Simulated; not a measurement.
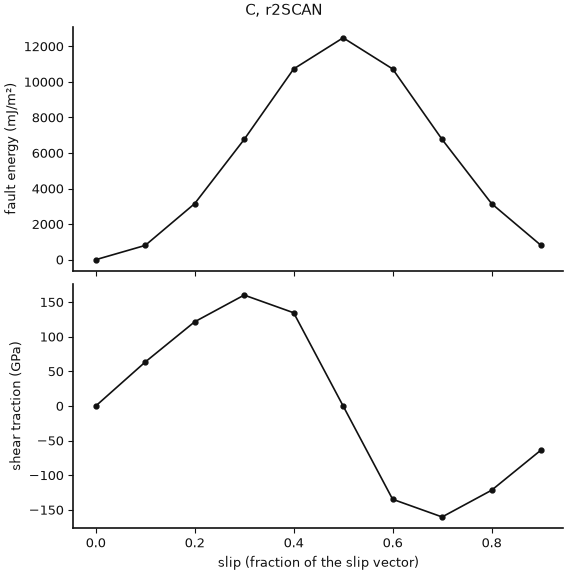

Plotted: fault energy and shear traction against slip for C, space group Fd-3m (No. 227).

Starting cell:
```xyz
12
Lattice="1.7801 -1.7801 0.0000 1.7801 0.0000 -1.7801 7.1206 7.1206 7.1206" Properties=species:S:1:pos:R:3 pbc="T T T"
C     4.3022    0.7420    0.7420
C     0.7420    0.7420    0.7420
C     4.3022    2.5221    2.5221
C     7.8625    4.3022    4.3022
C     7.8625    2.5221    2.5221
C     7.8625    6.0824    6.0824
C     5.1923    1.6320    1.6320
C     5.1923   -0.1481   -0.1481
C     5.1923    3.4122    3.4122
C     8.7526    5.1923    5.1923
C     5.1923    5.1923    5.1923
C     1.6320   -0.1481   -0.1481
```

Method: rigid slide of a crystal across a plane by tilting cell vector c, one fault a cell, unrelaxed, by plane-wave density functional theory with PAW datasets, free energies less that of the undisturbed cell; scalar-relativistic. Level: r2SCAN, no spin polarisation.

- wave cutoff: 500 eV
- k mesh: 10×10×2
- occupations: Gaussian
- smearing width: 0.05 eV
- k shift: (0, 0, 0) (mesh steps)
- start: relaxed
- height of the cut: 0 (fraction of cell vector c)
- slip vector: (1, 0) (multiples of cell vectors a and b)

The points at slip 0.6, 0.7, 0.8 and 0.9 follow from computed ones by symmetry.

Q: How high is the barrier to slip, and is there a metastable fault?

A: The highest fault energy among the points, a lower bound to the barrier to rigid slip along this vector, is 12500 mJ/m² at slip 0.5; no local minimum, hence no metastable fault, shows among the points.

Q: Read off the course of the shear traction.

A: It goes from 0 GPa at slip 0.0 to −64 GPa at 0.9, not monotonically, with a high of 160 GPa at 0.3 and a low of −160 GPa at 0.7.

Caveats: gap closes along the scan on a mesh chosen for the insulator.

Cost: 6 of the runs behind this (r2SCAN single point; inputs of 12 atoms) took 5.7 to 25 s of wall time each (median 18 s), on 2 threads of Arm Neoverse V1. Launch command: `dft run input.yaml --threads 2 --pin off --max-ram 5120MiB --backend cpu --events-out ev --progress --plain --runs-dir out`. The hosts were shared, so the times are rough. The program was a development build.
